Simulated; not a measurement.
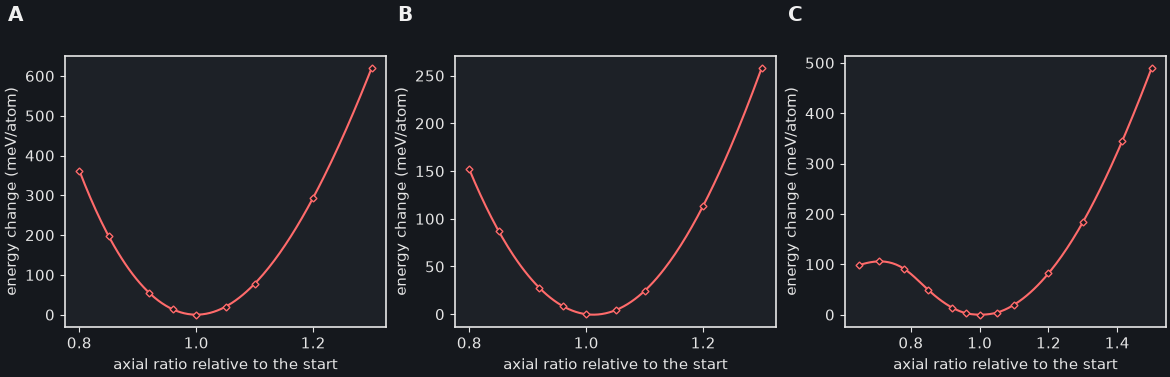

Each panel shows the energy change against relative axial ratio for one of these solids: Al, Fm-3m (No. 225), 15.8 Å³/atom, path tetragonal; C, P-3m1 (No. 164), 31.5 Å³/atom, path axial; HfS₂, P-3m1 (No. 164), 23.2 Å³/atom, path axial.

How it was computed, with an electronic-structure code: deformation of a crystal at fixed volume, lengths along the axis scaled against those across it, fractional coordinates fixed, by plane-wave density functional theory with PAW datasets, free energies less that of the undisturbed cell, pressure positive in compression; scalar-relativistic. Level: PBE with D3(BJ), no spin polarisation.

### Which panel belongs to which solid?

A is C (energy change from 0 meV/atom to 620 meV/atom); B is HfS₂ (energy change from 0 meV/atom to 258 meV/atom); C is Al (energy change from 0 meV/atom to 490 meV/atom).

For C, limits of the calculation: the atomic fractions, and in a volume scan the shape, are frozen while scaling, which makes layered, chain and framework solids too stiff.

For HfS₂, limits of the calculation: gap closes along the scan on a mesh chosen for the insulator; reference crystal is not relaxed; the atomic fractions, and in a volume scan the shape, are frozen while scaling, which makes layered, chain and framework solids too stiff.

Run times: 31 of the runs behind this (PBE+D3(BJ) single point) took 1.7 to 14 s of wall time each (median 6.1 s), on one thread of various AMD EPYC and Intel Xeon processors. Launch command: `dft run input.yaml --threads 1 --pin off --max-ram 2560MiB --backend cpu --events-out ev --progress --plain --runs-dir out`. The hosts were shared, so the times are rough. The program was a development build.
